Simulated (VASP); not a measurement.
## Run report: LaGe2Pt2, efg calculation (part 1 of 4)

System: LaGe2Pt2 (P2₁/c, 20 atoms in the cell).
Method: Kohn-Sham DFT of a periodic cell, PBEsol, VASP PAW PBE potentials, recommended, no spin polarisation (VASP 6.6.1).

The structure derives from a Materials Project entry.

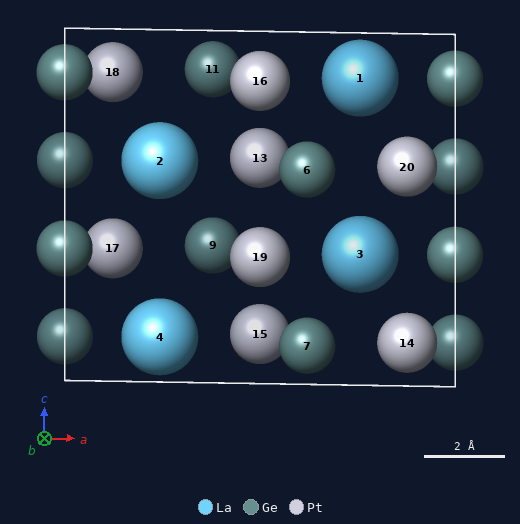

*The structure (spheres-only view of the cell of the calculation, along the b axis; atoms are numbered from 1 in the order of the input).*

**INCAR**
```
SYSTEM = LaGe2Pt2
PREC     = Accurate       ! precision mode
ENCUT    = 520            ! plane-wave cutoff, eV
EDIFF    = 1E-7           ! SCF threshold, eV
ISMEAR   = -1             ! smearing method
SIGMA    = 0.05           ! smearing width, eV
LREAL    = .False.        ! projectors in reciprocal space
LASPH    = .True.         ! aspherical terms in the spheres
NELM     = 100            ! most SCF steps
ALGO     = Normal         ! electronic algorithm
ISIF     = 2              ! what is computed and relaxed
LWAVE    = .False.        ! write WAVECAR
LCHARG   = .False.        ! write CHGCAR
GGA      = PS             ! functional
LEFG     = .True.
```

**KPOINTS**
```
Automatic mesh
0
Gamma
  4 8 4
  0 0 0
```

**POSCAR**
```
LaGe2Pt2
1.0
    9.8499507368      0.0000000000      0.0000000000
    0.0000000000      4.4584370000      0.0000000000
   -0.1443544580      0.0000000000      8.8844488724
La Ge Pt
4 8 8
Direct
    0.7566389400      0.7454463600      0.8716829700
    0.2433610600      0.2454463600      0.6283170300
    0.7566389400      0.7545536400      0.3716829700
    0.2433610600      0.2545536400      0.1283170300
    0.0005072700      0.7581403100      0.1253510400
    0.6208230100      0.1966595200      0.6099037500
    0.6208230100      0.3033404800      0.1099037500
    0.0005072700      0.7418596900      0.6253510400
    0.3791769900      0.8033404800      0.3900962500
    0.9994927300      0.2581403100      0.3746489600
    0.3791769900      0.6966595200      0.8900962500
    0.9994927300      0.2418596900      0.8746489600
    0.4998580100      0.6817447500      0.6407970100
    0.8769494600      0.2572182300      0.1227045900
    0.4998580100      0.8182552500      0.1407970100
    0.5001419900      0.1817447500      0.8592029900
    0.1230505400      0.7572182300      0.3772954100
    0.1230505400      0.7427817700      0.8772954100
    0.5001419900      0.3182552500      0.3592029900
    0.8769494600      0.2427817700      0.6227045900
```

Machine: 1 thread of Intel Xeon (Emerald Rapids), 128 GiB of memory available, shared host.

Command:
```bash
cat potpaw_PBE.64/La/POTCAR potpaw_PBE.64/Ge_d/POTCAR potpaw_PBE.64/Pt/POTCAR > POTCAR
mpirun -np 1 vasp_std > vasp.out
```

**OSZICAR**
```
N       E                     dE             d eps       ncg     rms          rms(c)
DAV:   1     0.398625962577E+04    0.39863E+04   -0.80383E+04 16261   0.373E+03
DAV:   2     0.112287703856E+04   -0.28634E+04   -0.27226E+04 14188   0.114E+03
DAV:   3     0.152643087804E+03   -0.97023E+03   -0.89336E+03 14420   0.335E+02
DAV:   4    -0.897812223680E+02   -0.24242E+03   -0.21330E+03 19115   0.155E+02
DAV:   5    -0.137597453008E+03   -0.47816E+02   -0.45255E+02 23272   0.697E+01    0.304E+01
DAV:   6    -0.138962848206E+03   -0.13654E+01   -0.19455E+02 26619   0.418E+01    0.170E+01
DAV:   7    -0.136604539525E+03    0.23583E+01   -0.29703E+01 23312   0.213E+01    0.655E+00
DAV:   8    -0.136747953999E+03   -0.14341E+00   -0.80715E+00 25968   0.833E+00    0.391E+00
DAV:   9    -0.136593049217E+03    0.15490E+00   -0.15409E+00 26800   0.462E+00    0.825E-01
DAV:  10    -0.136599866743E+03   -0.68175E-02   -0.20307E-01 28072   0.174E+00    0.486E-01
DAV:  11    -0.136600046069E+03   -0.17933E-03   -0.26013E-02 26912   0.640E-01    0.222E-01
DAV:  12    -0.136600645633E+03   -0.59956E-03   -0.55635E-03 26752   0.320E-01    0.750E-02
DAV:  13    -0.136600780010E+03   -0.13438E-03   -0.14255E-03 27600   0.142E-01    0.422E-02
DAV:  14    -0.136600839959E+03   -0.59949E-04   -0.40875E-04 27664   0.739E-02    0.308E-02
DAV:  15    -0.136600869925E+03   -0.29966E-04   -0.16579E-04 28104   0.404E-02    0.219E-02
DAV:  16    -0.136600885215E+03   -0.15290E-04   -0.11897E-04 27232   0.295E-02    0.737E-03
DAV:  17    -0.136600886951E+03   -0.17365E-05   -0.28818E-05 27080   0.161E-02    0.273E-03
DAV:  18    -0.136600888923E+03   -0.19721E-05   -0.11514E-05 23448   0.876E-03    0.112E-03
DAV:  19    -0.136600889452E+03   -0.52863E-06   -0.41011E-06 16328   0.505E-03    0.514E-04
DAV:  20    -0.136600889637E+03   -0.18471E-06   -0.13376E-06 11928   0.325E-03    0.340E-04
DAV:  21    -0.136600889767E+03   -0.12972E-06   -0.51242E-07 11472   0.253E-03    0.232E-04
DAV:  22    -0.136600889828E+03   -0.61194E-07   -0.19324E-07 11376   0.207E-03
   1 F= -.13660089E+03 E0= -.13656607E+03  d E =-.696316E-01
```

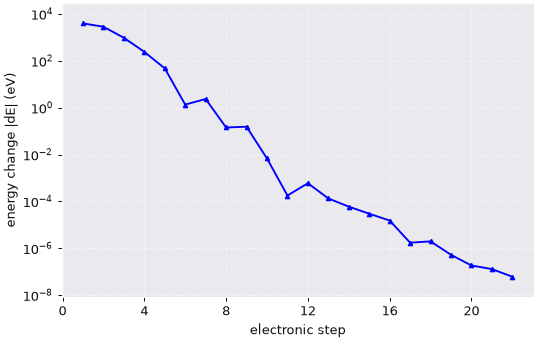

*Convergence of the self-consistent field: energy change |dE| against the electronic step.*

It takes 22 electronic steps.

**Parts of OUTCAR**
```
SYSTEM = LaGe2Pt2
   PREC = Accurate
   ENCUT = 520
   EDIFF = 1E-7
   ISMEAR = -1
   LREAL = .False.
   LASPH = .True.
   NELM = 100
   ISIF = 2
   GGA = PS

 ion  position               nearest neighbor table
   1  0.757  0.745  0.872-  16 3.19   7 3.20  13 3.24  12 3.26   5 3.27   8 3.28  12 3.28  14 3.32
                            20 3.36  20 3.38  14 3.39  15 3.52  16 3.56
   2  0.243  0.245  0.628-  13 3.19   9 3.20  16 3.24   8 3.26  10 3.27  12 3.28   8 3.28  17 3.32
                            18 3.36  18 3.38  17 3.39  19 3.52  13 3.56
   3  0.757  0.755  0.372-  19 3.19   6 3.20  15 3.24  10 3.26   8 3.27   5 3.28  10 3.28  20 3.32
                            14 3.36  14 3.38  20 3.39  13 3.52  19 3.56
   4  0.243  0.255  0.128-  15 3.19  11 3.20  19 3.24   5 3.26  12 3.27  10 3.28   5 3.28  18 3.32
                            17 3.36  17 3.38  18 3.39  16 3.52  15 3.56
   5  0.001  0.758  0.125-  17 2.53  18 2.53  14 2.54  14 2.54   4 3.26   1 3.27   3 3.28   4 3.28

   6  0.621  0.197  0.610-  13 2.49  16 2.53  20 2.53  19 2.57  13 2.60   3 3.20
   7  0.621  0.303  0.110-  15 2.49  19 2.53  14 2.53  16 2.57  15 2.60   1 3.20
   8  0.001  0.742  0.625-  18 2.53  17 2.53  20 2.54  20 2.54   2 3.26   3 3.27   1 3.28   2 3.28

   9  0.379  0.803  0.390-  19 2.49  15 2.53  17 2.53  13 2.57  19 2.60   2 3.20
  10  0.999  0.258  0.375-  14 2.53  20 2.53  17 2.54  17 2.54   3 3.26   2 3.27   4 3.28   3 3.28

  11  0.379  0.697  0.890-  16 2.49  13 2.53  18 2.53  15 2.57  16 2.60   4 3.20
  12  0.999  0.242  0.875-  20 2.53  14 2.53  18 2.54  18 2.54   1 3.26   4 3.27   2 3.28   1 3.28

  13  0.500  0.682  0.641-   6 2.49  11 2.53   9 2.57   6 2.60  16 2.96  16 2.96  19 2.98   2 3.19
                             1 3.24   3 3.52   2 3.56
  14  0.877  0.257  0.123-  10 2.53  12 2.53   7 2.53   5 2.54   5 2.54   1 3.32   3 3.36   3 3.38
                             1 3.39
  15  0.500  0.818  0.141-   7 2.49   9 2.53  11 2.57   7 2.60  19 2.96  19 2.96  16 2.98   4 3.19
                             3 3.24   1 3.52   4 3.56
  16  0.500  0.182  0.859-  11 2.49   6 2.53   7 2.57  11 2.60  13 2.96  13 2.96  15 2.98   1 3.19
                             2 3.24   4 3.52   1 3.56
  17  0.123  0.757  0.377-   5 2.53   8 2.53   9 2.53  10 2.54  10 2.54   2 3.32   4 3.36   4 3.38
                             2 3.39
  18  0.123  0.743  0.877-   8 2.53   5 2.53  11 2.53  12 2.54  12 2.54   4 3.32   2 3.36   2 3.38
                             4 3.39
  19  0.500  0.318  0.359-   9 2.49   7 2.53   6 2.57   9 2.60  15 2.96  15 2.96  13 2.98   3 3.19
                             4 3.24   2 3.52   3 3.56
  20  0.877  0.243  0.623-  12 2.53  10 2.53   6 2.53   8 2.54   8 2.54   3 3.32   1 3.36   1 3.38
                             3 3.39

  LATTYP: Found a simple monoclinic cell.
 ALAT       =     8.8856215301
 B/A-ratio  =     0.5017585979
 C/A-ratio  =     1.1085269279
 COS(beta)  =    -0.0162458481

  Lattice vectors:

 A1 = (  -0.1443544580,   0.0000000000,   8.8844488724)
 A2 = (   0.0000000000,  -4.4584370000,   0.0000000000)
 A3 = (   9.8499507368,   0.0000000000,   0.0000000000)

Analysis of symmetry for initial positions (statically):
=====================================================================
 Subroutine PRICEL returns:
 Original cell was already a primitive cell.

 Routine SETGRP: Setting up the symmetry group for a
 simple monoclinic supercell.

 Subroutine GETGRP returns: Found  4 space group operations
 (whereof  2 operations were pure point group operations)
 out of a pool of  4 trial point group operations.

The static configuration has the point symmetry S_2 .
 The point group associated with its full space group is C_2h.

Analysis of symmetry for dynamics (positions and initial velocities):
=====================================================================
 Subroutine PRICEL returns:
 Original cell was already a primitive cell.

 Routine SETGRP: Setting up the symmetry group for a
 simple monoclinic supercell.

 Subroutine GETGRP returns: Found  4 space group operations
 (whereof  2 operations were pure point group operations)
 out of a pool of  4 trial point group operations.

The dynamic configuration has the point symmetry S_2 .
 The point group associated with its full space group is C_2h.

 Subroutine INISYM returns: Found  4 space group operations
 (whereof  2 operations are pure point group operations),
 and found     1 'primitive' translations

----------------------------------------------------------------------------------------

                                     Primitive cell

  volume of cell :     390.1640

  direct lattice vectors                    reciprocal lattice vectors
     9.849950737  0.000000000  0.000000000     0.101523350  0.000000000  0.001649551
     0.000000000  4.458437000  0.000000000     0.000000000  0.224293850  0.000000000
    -0.144354458  0.000000000  8.884448872     0.000000000  0.000000000  0.112556222

  length of vectors
     9.849950737  4.458437000  8.885621530     0.101536750  0.224293850  0.112556222

  position of ions in fractional coordinates (direct lattice)
     0.756638940  0.745446360  0.871682970
     0.243361060  0.245446360  0.628317030
     0.756638940  0.754553640  0.371682970
     0.243361060  0.254553640  0.128317030
     0.000507270  0.758140310  0.125351040
     0.620823010  0.196659520  0.609903750
     0.620823010  0.303340480  0.109903750
     0.000507270  0.741859690  0.625351040
     0.379176990  0.803340480  0.390096250
     0.999492730  0.258140310  0.374648960
     0.379176990  0.696659520  0.890096250
     0.999492730  0.241859690  0.874648960
     0.499858010  0.681744750  0.640797010
     0.876949460  0.257218230  0.122704590
     0.499858010  0.818255250  0.140797010
     0.500141990  0.181744750  0.859202990
     0.123050540  0.757218230  0.377295410
     0.123050540  0.742781770  0.877295410
     0.500141990  0.318255250  0.359202990
     0.876949460  0.242781770  0.622704590

  ion indices of the primitive-cell ions
   primitive index   ion index
                 1           1
                 2           2
                 3           3
                 4           4
                 5           5
                 6           6
                 7           7
                 8           8
                 9           9
                10          10
                11          11
                12          12
                13          13
                14          14
                15          15
                16          16
                17          17
                18          18
                19          19
                20          20

----------------------------------------------------------------------------------------

 KPOINTS: Automatic mesh

Automatic generation of k-mesh.
 Grid dimensions read from file:
 generate k-points for:    4    8    4

 Generating k-lattice:

  Cartesian coordinates                     Fractional coordinates (reciprocal lattice)
     0.025380838  0.000000000  0.000412388     0.250000000  0.000000000  0.000000000
     0.000000000  0.028036731  0.000000000     0.000000000  0.125000000  0.000000000
     0.000000000  0.000000000  0.028139056     0.000000000  0.000000000  0.250000000

  Length of vectors
     0.025384188  0.028036731  0.028139056

  Shift w.r.t. Gamma in fractional coordinates (k-lattice)
     0.000000000  0.000000000  0.000000000

 Subroutine IBZKPT returns following result:
 ===========================================

 Found     50 irreducible k-points:

 Following reciprocal coordinates:
            Coordinates               Weight
  0.000000  0.000000  0.000000      1.000000
  0.250000  0.000000  0.000000      2.000000
  0.500000  0.000000  0.000000      1.000000
  0.000000  0.125000  0.000000      2.000000
  0.250000  0.125000  0.000000      4.000000
  0.500000  0.125000  0.000000      2.000000
  0.000000  0.250000  0.000000      2.000000
  0.250000  0.250000  0.000000      4.000000
  0.500000  0.250000  0.000000      2.000000
  0.000000  0.375000  0.000000      2.000000
  0.250000  0.375000  0.000000      4.000000
  0.500000  0.375000  0.000000      2.000000
  0.000000  0.500000  0.000000      1.000000
  0.250000  0.500000  0.000000      2.000000
  0.500000  0.500000  0.000000      1.000000
  0.000000  0.000000  0.250000      2.000000
  0.250000  0.000000  0.250000      2.000000
  0.500000  0.000000  0.250000      2.000000
 -0.250000  0.000000  0.250000      2.000000
  0.000000  0.125000  0.250000      4.000000
  0.250000  0.125000  0.250000      4.000000
  0.500000  0.125000  0.250000      4.000000
 -0.250000  0.125000  0.250000      4.000000
  0.000000  0.250000  0.250000      4.000000
 [... further k-points ...]
   k-points           NKPTS =     50   k-points in BZ     NKDIM =     50   number of bands    NBANDS=    141
   number of dos      NEDOS =    301   number of ions     NIONS =     20
   total plane-waves  NPLWV = 201600
   dimension x,y,z NGX =    80 NGY =   36 NGZ =   70
   dimension x,y,z NGXF=   160 NGYF=   72 NGZF=  140
   ions per type =               4   8   8
   NGX,Y,Z   is equivalent  to a cutoff of  13.50, 13.42, 13.10 a.u.
   NGXF,Y,Z  is equivalent  to a cutoff of  27.00, 26.85, 26.19 a.u.
 SYSTEM =  LaGe2Pt2
   PREC   = accura    normal or accurate (medium, high low for compatibility)
   ISTART =      0    job   : 0-new  1-cont  2-samecut
   ICHARG =      2    charge: 1-file 2-atom 10-const
   ISPIN  =      1    spin polarized calculation?
   LNONCOLLINEAR =      F non collinear calculations
   LSORBIT =      F    spin-orbit coupling
   LASPH  =      T    aspherical Exc in radial PAW
   ENCUT  =  520.0 eV  38.22 Ry    6.18 a.u.  18.31  8.29 16.52*2*pi/ulx,y,z
   NELM   =    100;   NELMIN=  2; NELMDL= -5     # of ELM steps
   EDIFF  = 0.1E-06   stopping-criterion for ELM
   LREAL  =      F    real-space projection
   EDIFFG = 0.1E-05   stopping-criterion for IOM
   NSW    =      0    number of steps for IOM
   IBRION =     -1    ionic relax: 0-MD 1-quasi-New 2-CG
   NFREE  =      0    steps in history (QN), initial steepest desc. (CG)
   ISIF   =      2    stress and relaxation
   ISYM   =      2    0-nonsym 1-usesym 2-fastsym
   POTIM  = 0.5000    time-step for ionic-motion
   TEBEG  =    0.0;   TEEND  =   0.0 temperature during run
   PSTRESS=    0.0 pullay stress
   NELECT =     236.0000    total number of electrons
   NUPDOWN=      -1.0000    fix difference up-down
   EMIN   =  10.00;   EMAX   =-10.00  energy-range for DOS
   EFERMI =   0.00;   METHOD = LEGACY
   ISMEAR =    -1;   SIGMA  =   0.05  broadening in eV -4-tet -1-fermi 0-gaus
   EFERMI_NEDOS =   21; number of points for ismear=-14 and -15
   IALGO  =     38    algorithm
   IMIX   =      4    mixing-type and parameters
     AMIX     =   0.40;   BMIX     =  1.00
     AMIX_MAG =   1.60;   BMIX_MAG =  1.00
  volume/ion in A,a.u.               =      19.51       131.65
  Fermi-wavevector in a.u.,A,eV,Ry     =   1.384511  2.616347 26.080612  1.916871
  Thomas-Fermi vector in A             =   2.509008
   LORBIT       =      0    0 simple, 1 ext, 2 COOP (PROOUT), +10 PAW based schemes
   GGA     = PS    functional components
   LHFCALC =     F    Hartree Fock is set to
   AEXX    =    0.0000 exact exchange contribution
   IVDW    =     0    specifies the selected vdW correction
   LEPSILON=     F    determine dielectric tensor
   LRPA    =     F    only Hartree local field effects (RPA)
 non-spin polarized calculation
  energy-cutoff  :      520.00
  volume of cell :      390.16
 maximum number of plane-waves:     10552
 NGX is ok and might be reduce to    80
   NGX = 37   NGY = 17   NGZ = 33

 number of electron     236.0000055 magnetization

 Free energy of the ion-electron system (eV)
  ---------------------------------------------------
  ext. energy  EPLUGINS =         0.00000000
  ---------------------------------------------------
  free energy    TOTEN  =      -136.60088983 eV

  energy without entropy =     -136.53125823  energy(sigma->0) =     -136.56607403

 E-fermi :   9.0489     XC(G=0): -11.8078     alpha+bet :-15.7956

 val. band max:        9.0449013500   @ k =  -0.2500   0.1250   0.2500
 cond. band min:       9.0549066694   @ k =   0.2500   0.3750   0.5000
 fundamental gap:      0.0100053194
 Fermi energy:         9.0488729467
```

Run time: the VASP run behind this (20 atoms in its input) took 1.8 h of wall time on one MPI rank of Intel Xeon Platinum 8559C (Emerald Rapids). The machine was shared with other jobs.
